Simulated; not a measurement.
**Run report: Al₄Ga₄P₈F (charge −1), nudged elastic band (part 3 of 3)**

The same run, continued: Al₄Ga₄P₈F (defect cell, 17 atoms in the cell, total charge −1); DFT PBE, scalar-relativistic, plane waves, PAW, no spin polarisation; cutoff 420 eV, 3×3×3 k-mesh, Gaussian smearing of 0.02 eV. The structure derives from a Materials Project entry. It belongs to a series of runs on one base structure; here: climbing-image band for the jump of F by 3.55 A.

Geometry of the input (Å; fractional positions):
```
3.8961  3.8961  5.5020
3.8961  -3.8961  -5.5020
-3.8961  3.8961  -5.5020
Al 0.4978  0.4990  0.5000
Al 0.4670  -0.0453  -0.0134
Al 0.0021  0.0033  0.5000
Al 0.0330  0.5208  -0.0134
Ga -0.0159  0.4900  0.4728
Ga 0.0007  0.0072  0.0067
Ga 0.4993  0.0072  0.5053
Ga 0.5159  0.4900  0.0047
P  0.7500  0.8778  0.6266
P  0.7500  0.3498  0.0986
P  0.2500  0.3751  0.6239
P  0.2500  0.8909  0.1397
P  0.2608  0.3756  0.1304
P  0.2392  0.8708  0.6136
P  0.7560  0.8708  0.1304
P  0.7440  0.3756  0.6136
F  0.2500  0.6490  0.8978
```

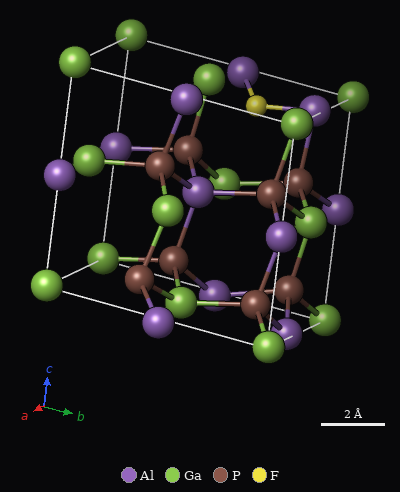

**Figure 1.** The starting structure (ball-and-stick view of the cell of the calculation, seen slightly off an axis). An atom can appear more than once, as a periodic image.

**Output, continued**
```
  k-point 13: bands = ["-17.2868", "-8.4373", "-8.4353", "-8.4254", "-8.3638", "-8.3548", "-8.3518", "-8.3506", "-8.3480", "-8.3420", "-8.3321", "-8.3312", "-8.2848", "-8.2803", "-8.2689", "-8.2677", "-8.0318", "-7.9995", "-7.9847", "-7.8895", "-7.8869", "-5.4248", "-4.4392", "-4.2633", "-4.1451", "-4.0701", "-3.8729", "-3.2922", "-3.2519", "-0.5785", "-0.1705", "0.1474", "0.2899", "0.5955", "0.8597", "1.2884", "1.5107", "1.6929", "2.2190", "3.0158", "3.0703", "3.3104", "3.4014", "3.6218", "3.7070", "3.7173", "4.0471", "4.2207", "4.3463", "4.4186", "4.9688", "5.0511", "5.0833", "5.1130", "5.4446", "6.0775", "7.9918", "8.8504", "8.8850", "9.1173", "9.2151", "9.3532", "9.3649", "9.4666", "9.6164", "9.9708", "10.1742", "10.4161", "10.8568", "10.9603", "10.9856", "11.3500", "11.3913"]
this run last wrote the band of iteration 13 to [file]
--- NEB band (7 images, 13 band iterations, 565 SCF iterations) ---
  forward barrier  = 1.329092 eV
  backward barrier = 1.329092 eV
  lagrangian_above_aufbau_ev (what the smearing adds, to first order; not taken off the barriers): saddle image -0.000000 eV, end points -0.000000 and -0.000000 eV
  climbing image's point = of an order that was not read
  energies are F+E_penalty+E_count in eV, relative to image 0
  image     s (Å)  Δ vs image 0  max|band force component| (eV/Å)
      0    0.0000      0.000000                                 —
      1    0.7357      0.501511                          6.925e-3
      2    1.4713      1.281162                          1.679e-2
  *   3    2.2069      1.329092                          1.805e-2
      4    2.9387      1.276641                          1.763e-2
      5    3.6703      0.496062                          3.989e-3
      6    4.4021     -0.000000                                 —
  climbing-image geometry (image 3):
  cell:  # Å, volume = 334.0683 Å³
    - [3.8960751457, 3.8960751457, 5.5019999399]
    - [3.8960751457, -3.8960751457, -5.5019999399]
    - [-3.8960751457, 3.8960751457, -5.5019999399]
  atoms:
    - { symbol: Al, position: [0.5000621794342429, 0.5115396305285005, 0.48861804776768325] }
    - { symbol: Al, position: [0.5002361072347326, -0.03187243460111433, 0.032271132049493556] }
    - { symbol: Al, position: [0.002554665672801576, 0.0003975094021035075, 0.48718483653410355] }
    - { symbol: Al, position: [-0.0033414315291626084, 0.5122770128391319, -0.0008750512771431018] }
    - { symbol: Ga, position: [0.00011473326679587847, 0.5045773240509217, 0.4957286908280334] }
    - { symbol: Ga, position: [0.00014402444976297987, 0.025341074019113608, -0.025353562703989467] }
    - { symbol: Ga, position: [0.4819139003169812, 0.0033862290189007045, 0.49071810337180005] }
    - { symbol: Ga, position: [0.5178305652171277, 0.5090968780762815, -0.003796951159601535] }
    - { symbol: P, position: [0.7471786927242999, 0.8883983279710876, 0.6094159727444544] }
    - { symbol: P, position: [0.7421744135312827, 0.3562187235930978, 0.12066144783427929] }
    - { symbol: P, position: [0.253293182687946, 0.37805189530834715, 0.6170796478249986] }
    - { symbol: P, position: [0.2171594595861398, 0.887893367391389, 0.1116535506822981] }
    - { symbol: P, position: [0.25299565185198597, 0.39086125779205727, 0.11171094083410932] }
    - { symbol: P, position: [0.2578840384622658, 0.8795810405861513, 0.643937744255561] }
    - { symbol: P, position: [0.7827092885915288, 0.888203072015082, 0.11165050856530316] }
    - { symbol: P, position: [0.7462744719610102, 0.3825407251503482, 0.6216244938493162] }
    - { symbol: F, position: [0.5008160565402584, 0.7985751135586002, 1.2027037012992998] }
```

**The last band as extended XYZ (Å, eV, eV/Å)**
```
17
Lattice="3.8961 3.8961 5.5020 3.8961 -3.8961 -5.5020 -3.8961 3.8961 -5.5020" Properties=species:S:1:pos:R:3:forces:R:3 image=0 energy=-24137.20648
Al    1.9359    1.9434   -2.7575    0.0022  -0.0001   0.0005
Al    1.6954    1.9434    2.8921   -0.0019   0.0000   0.0019
Al   -1.9267    1.9434   -2.7575   -0.0022   0.0000   0.0004
Al    2.2102   -1.9527   -2.6097    0.0012   0.0000   0.0016
Ga    0.0046   -0.1288   -5.3851    0.0001  -0.0002   0.0007
Ga    0.0046    0.0009   -0.0729    0.0002  -0.0005  -0.0009
Ga    0.0046    3.8859   -0.0729    0.0002   0.0005  -0.0008
Ga    3.9006    0.1195    0.1169    0.0001   0.0002   0.0007
P     3.9006    1.9434   -4.1509    0.0001   0.0000  -0.0009
P     3.9008    1.9434    1.6596    0.0001   0.0001  -0.0015
P     0.0046    1.9434   -4.1211    0.0000  -0.0001  -0.0003
P     3.9007   -1.9527   -4.2947   -0.0001   0.0000   0.0009
P     1.9711    0.0608   -1.3494   -0.0002   0.0003  -0.0003
P     1.9342   -0.0700   -6.8514    0.0001  -0.0002  -0.0003
P     5.8302    0.0608   -1.3494    0.0001   0.0003  -0.0003
P     1.9711    3.8261   -1.3493   -0.0002  -0.0003  -0.0004
F     0.0046    1.9434   -7.1353    0.0003   0.0000  -0.0010
17
Lattice="3.8961 3.8961 5.5020 3.8961 -3.8961 -5.5020 -3.8961 3.8961 -5.5020" Properties=species:S:1:pos:R:3:forces:R:3 image=1 energy=-24136.70497
Al    1.9528    1.9164   -2.7031   -0.0275   0.0881  -0.0500
Al    1.7206    2.0540    2.7851    0.0270  -0.0702  -0.0028
Al   -1.8857    1.9382   -2.6852    0.0146   0.0596  -0.0783
Al    2.1661   -1.8911   -2.7382    0.1367   0.0609   0.0562
Ga    0.0106   -0.0654   -5.4326    0.0130   0.0013  -0.0065
Ga    0.0594   -0.1778    0.0033   -0.0615   0.1091  -0.0612
Ga    0.0048    3.8128   -0.1078    0.0309   0.0896  -0.0870
Ga    3.9389    0.0854    0.0833   -0.0276   0.0767  -0.0342
P     3.9350    1.7948   -4.0689   -0.0137   0.0721  -0.0505
P     3.8884    1.9733    1.5607    0.0683   0.0262   0.0221
P     0.0283    1.9523   -4.1002   -0.0004   0.0491  -0.0670
P     3.9040   -2.0733   -4.3875    0.0326   0.1885  -0.0704
P     1.9401    0.0249   -1.3101   -0.0159   0.1359  -0.0634
P     1.9134    0.0364   -6.9083    0.0274  -0.0216  -0.0153
P     5.9511    0.0543   -1.2860   -0.0880   0.0644  -0.1316
P     2.0008    3.9031   -1.4055    0.0245   0.0409  -0.0251
F     0.0430    2.4400   -7.4461   -0.1404  -0.9706   0.6647
17
Lattice="3.8961 3.8961 5.5020 3.8961 -3.8961 -5.5020 -3.8961 3.8961 -5.5020" Properties=species:S:1:pos:R:3:forces:R:3 image=2 energy=-24135.92532
Al    1.9872    1.8852   -2.7072   -0.0217   0.0319   0.0077
Al    1.7247    2.1131    2.7551    0.0374  -0.0517  -0.0195
Al   -1.8752    1.9227   -2.6720    0.0190   0.0258  -0.0224
Al    2.1078   -1.9071   -2.8036    0.1134   0.0937  -0.0040
Ga    0.0225   -0.0474   -5.4629    0.0061  -0.0017   0.0068
Ga    0.1127   -0.2222    0.0051   -0.0495   0.0002  -0.0200
Ga    0.0057    3.7801   -0.0901    0.0289   0.0139  -0.0385
Ga    3.9753    0.0625    0.0724   -0.0108   0.0471  -0.0195
P     3.9626    1.7715   -4.0727   -0.0078  -0.0261   0.0162
P     3.8672    1.9781    1.5141    0.0476   0.0168   0.0140
P     0.0465    1.9427   -4.0937    0.0031   0.0288  -0.0307
P     3.9051   -2.1634   -4.3800    0.0374   0.0177  -0.0759
P     1.9700   -0.0353   -1.3073   -0.0566   0.0570   0.0217
P     1.9168    0.0677   -6.9329    0.0092   0.0036  -0.0044
P     6.0226    0.0356   -1.2432   -0.0195   0.0182  -0.0559
P     2.0055    3.8988   -1.4230    0.0325   0.0559  -0.0216
F     0.1393    3.0206   -7.8641   -0.1689  -0.3311   0.2458
17
Lattice="3.8961 3.8961 5.5020 3.8961 -3.8961 -5.5020 -3.8961 3.8961 -5.5020" Properties=species:S:1:pos:R:3:forces:R:3 image=3 energy=-24135.87739
Al    2.0376    1.8590   -2.7515    0.0012  -0.0060   0.0016
Al    1.6990    2.1989    2.7501    0.0108  -0.0172   0.0049
Al   -1.8866    1.9065   -2.6686   -0.0050   0.0077   0.0036
Al    1.9863   -2.0123   -2.8321    0.0009   0.0156  -0.0010
Ga    0.0349   -0.0340   -5.5031   -0.0008   0.0001   0.0010
Ga    0.1981   -0.1969    0.0009    0.0008   0.0077  -0.0055
Ga   -0.0211    3.7763   -0.0671   -0.0066  -0.0021  -0.0011
Ga    4.0158    0.0192    0.0689    0.0006   0.0037  -0.0072
P     3.9980    1.8241   -4.1300    0.0047  -0.0107   0.0042
P     3.8093    1.9738    1.4596   -0.0069  -0.0043   0.0068
P     0.0556    1.9181   -4.0816   -0.0037  -0.0009  -0.0068
P     3.8704   -2.1782   -4.3047    0.0104   0.0129   0.0164
P     2.0733   -0.1019   -1.3732    0.0103  -0.0094   0.0004
P     1.9228    0.0867   -6.9635    0.0030   0.0041  -0.0067
P     6.0750    0.0240   -1.1947   -0.0181  -0.0099  -0.0161
P     1.9761    3.8390   -1.4189    0.0042   0.0041   0.0052
F     0.3767    3.5257   -8.2555   -0.0061   0.0049   0.0005
17
Lattice="3.8961 3.8961 5.5020 3.8961 -3.8961 -5.5020 -3.8961 3.8961 -5.5020" Properties=species:S:1:pos:R:3:forces:R:3 image=4 energy=-24135.92984
Al    2.0101    1.9092   -2.7945   -0.0349   0.0214  -0.0072
Al    1.7832    2.1729    2.7465    0.0558  -0.0503   0.0270
Al   -1.9903    1.7854   -2.6984   -0.0922  -0.1070   0.0022
Al    1.9722   -2.0210   -2.8299   -0.0273  -0.0188   0.0275
Ga    0.0487   -0.0220   -5.5425   -0.0003  -0.0051  -0.0049
Ga    0.2223   -0.1134   -0.0041    0.0021   0.0530   0.0190
Ga   -0.0628    3.8158   -0.0717   -0.0507   0.0152   0.0149
Ga    4.0115   -0.0057    0.0911   -0.0179  -0.0303   0.0411
P     3.9300    1.9260   -4.1945   -0.0608   0.0600  -0.0233
P     3.8281    1.9802    1.4305   -0.0037  -0.0091   0.0029
P    -0.0034    1.8902   -4.0788   -0.0581  -0.0356   0.0232
P     3.8594   -2.1273   -4.2574   -0.0144   0.0288   0.0584
P     2.1244   -0.0666   -1.4290    0.0258   0.0093  -0.0169
P     1.9190    0.0286   -7.0175   -0.0184  -0.0513  -0.0150
P     6.0589   -0.0094   -1.1196   -0.0238  -0.0387   0.0706
P     1.9531    3.8497   -1.4079   -0.0287  -0.0047   0.0329
F     0.8815    3.7599   -8.6462    0.3476   0.1632  -0.2527
17
Lattice="3.8961 3.8961 5.5020 3.8961 -3.8961 -5.5020 -3.8961 3.8961 -5.5020" Properties=species:S:1:pos:R:3:forces:R:3 image=5 energy=-24136.71042
Al    1.9789    1.9435   -2.7984   -0.0870   0.0265   0.0496
Al    1.8426    2.1762    2.7163    0.0699  -0.0290   0.0048
Al   -2.0054    1.7290   -2.7638   -0.0592  -0.1308  -0.0570
Al    1.9577   -2.0102   -2.8166   -0.0592  -0.0140   0.0803
Ga    0.0658   -0.0103   -5.5719   -0.0015  -0.0121   0.0064
Ga    0.1777   -0.0598   -0.0028   -0.1112   0.0592   0.0614
Ga   -0.0859    3.8526   -0.0832   -0.0768   0.0303   0.0330
Ga    3.9790   -0.0048    0.1084   -0.0901  -0.0319   0.0858
P     3.8704    1.9551   -4.1914   -0.1363   0.0197   0.0623
P     3.8601    1.9829    1.4060    0.0205  -0.0264   0.0147
P    -0.0074    1.8954   -4.0964   -0.0405  -0.0254   0.0256
P     3.8417   -2.0552   -4.2153   -0.0614   0.0918   0.1303
P     2.1010   -0.0389   -1.4327   -0.0732   0.0146   0.0504
P     1.9229    0.0077   -7.0635   -0.0268  -0.0701  -0.0210
P     5.9687   -0.0083   -1.1140   -0.1870  -0.0314   0.0682
P     1.9435    3.8681   -1.4017   -0.0488  -0.0014   0.0686
F     1.4593    3.8542   -9.0618    0.9688   0.1303  -0.6635
17
Lattice="3.8961 3.8961 5.5020 3.8961 -3.8961 -5.5020 -3.8961 3.8961 -5.5020" Properties=species:S:1:pos:R:3:forces:R:3 image=6 energy=-24137.20648
Al    1.9526    1.9602   -2.7445    0.0001  -0.0022  -0.0005
Al    1.9527    2.2007    2.6099    0.0000   0.0019  -0.0019
Al   -1.9434    1.6859   -2.8923    0.0000  -0.0012  -0.0016
Al    1.9527   -1.9693   -2.7445    0.0000   0.0022  -0.0004
Ga    0.1288   -0.0046   -5.6189    0.0002  -0.0001  -0.0007
Ga   -0.0009   -0.0046    0.0729    0.0005  -0.0002   0.0009
Ga   -0.1195    3.8915   -0.1169   -0.0002  -0.0001  -0.0007
Ga    3.9062   -0.0046    0.0729   -0.0005  -0.0002   0.0008
P     3.8353    1.9250   -4.1526   -0.0003   0.0002   0.0003
P     3.9661    1.9619    1.3494    0.0002  -0.0001   0.0003
P     0.0700    1.9250   -4.1527    0.0003   0.0002   0.0004
P     3.8353   -1.9342   -4.1526   -0.0003  -0.0001   0.0003
P     1.9527   -0.0046   -1.3511    0.0000  -0.0001   0.0009
P     1.9527   -0.0047   -7.1616   -0.0001  -0.0001   0.0015
P     5.8487   -0.0047   -1.2073    0.0000   0.0001  -0.0009
P     1.9526    3.8915   -1.3809    0.0001   0.0000   0.0003
F     1.9527    3.8915   -9.3707    0.0000  -0.0003   0.0010
```

**Results in brief**

```tsv
quantity	value
outcome	converged
highest image above the start	1.329 eV
highest image above the end	1.329 eV
electrons treated	112
hardware	4 threads of Arm Neoverse V1, 24 GiB of memory available, shared host
wall time	21 min (CPU time 55 min)
peak memory	2.2 GiB
```

**Notes**

The cell is charged and computed with a neutralising background, so its energy and pressure depend on the cell and aren't those of a real crystal. The order of the saddle point was not checked.
